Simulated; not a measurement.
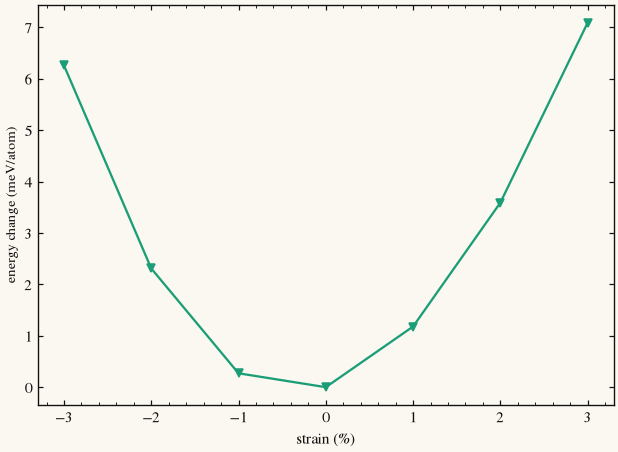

The figure shows the energy change against strain.

Computed with an electronic-structure code: energy, stress and cell of a relaxed crystal along a series of strains, atoms and what the cell freedom names relaxed within the symmetry; stress is positive in compression; plane waves with PAW datasets, Γ-centred k mesh; energies extrapolated to zero smearing. Level: PBEsol, no spin polarisation.

For which of these solids was it computed?
A. TiSb₂, I4/mcm (No. 140), 21.0 Å³/atom, strain kind uniaxial c
B. YPt₃, Pm-3m (No. 221), 16.8 Å³/atom, strain kind isotropic
C. Hf₂Ni, I4/mcm (No. 140), 17.3 Å³/atom, strain kind clamped c

Answer. A, TiSb₂: energy change from 0.00 meV/atom to 7.09 meV/atom. The others give: YPt₃, energy change from 0 meV/atom to 226 meV/atom; Hf₂Ni, energy change from 0.00 meV/atom to 40.97 meV/atom.

For Hf₂Ni, limits of the calculation: no spin polarisation, a magnetic state may lie lower.

For TiSb₂, limits of the calculation: given cell holds a small stress on this mesh.

For YPt₃, limits of the calculation: no spin polarisation, a magnetic state may lie lower.

Time and hardware: 21 timed runs behind this (inputs of 4 to 12 atoms) took 3.4 s to 3.5 min of wall time each (median 2.6 min), on one thread of various AMD EPYC, Arm Neoverse and Intel Xeon processors. The hosts were shared, so the times are rough. The program was a development build.
